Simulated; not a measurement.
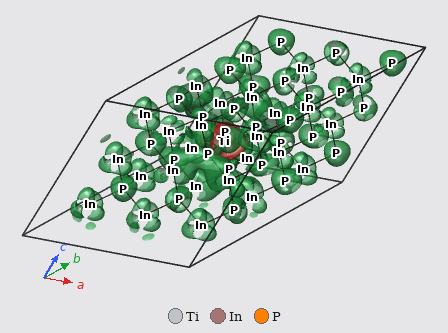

*Ti on an indium site in InP (54-site supercell, charge +1 at the neutral defect's positions). Change of density from the neutral defect, for each electron removed, positive where density is lost: green surfaces at +0.0015 and red ones at −0.0015 1/Å³, in the supercell (defect at the centre) seen at an oblique angle (the regions close to the nuclei are left out). Cores are masked to 1.0 Å (Ti), 0.9 Å (In) and 0.8 Å (P).*

Host space group F-43m; k mesh 1×1×1 (Γ alone, too coarse to place levels well against the band edges), Gaussian smearing of 0.05 eV; spin-polarised; the charge is compensated by a uniform background, with no correction for the cell's size. The defect started at one place with small seeded moments; other sites and spin states weren't tried.

Theory: DFT PBE, scalar-relativistic, plane waves, PAW.

Core electrons are frozen (PAW), so the fields are smoothed inside the atomic spheres.

Q: Where does the charge come from or go?

A: The map is the change of the whole density, so it holds the host's screening as well as the carrier: about 10 % of it stands above the even share that like atoms far from the site hold, and about 15 % lies on the five atoms within 2.4 Å of the site, out of 54.
- Shares are sums over atomic cells sized by the Bader volumes.
- The moment goes from 0.4 to 0.0 μB; a value that isn't whole means levels partly filled under the smearing.
- The neutral cell has no gap at its Fermi level: its highest electrons sit in a partly filled band, so moments needn't be whole; PBE's narrow gaps, its spreading of carriers and the small cell can add to this.

Time and hardware: 4 timed runs behind this (inputs of 54 atoms) took 5.1 s to 1.9 min of wall time each, on 8 threads of Intel Xeon Platinum 8488C (Sapphire Rapids). Launch command: `dft run input.yaml --threads 8 --pin off --max-ram 16384MiB --backend cpu --events-out ev --progress --plain --runs-dir out`. The machines were shared, and the program was a development build.
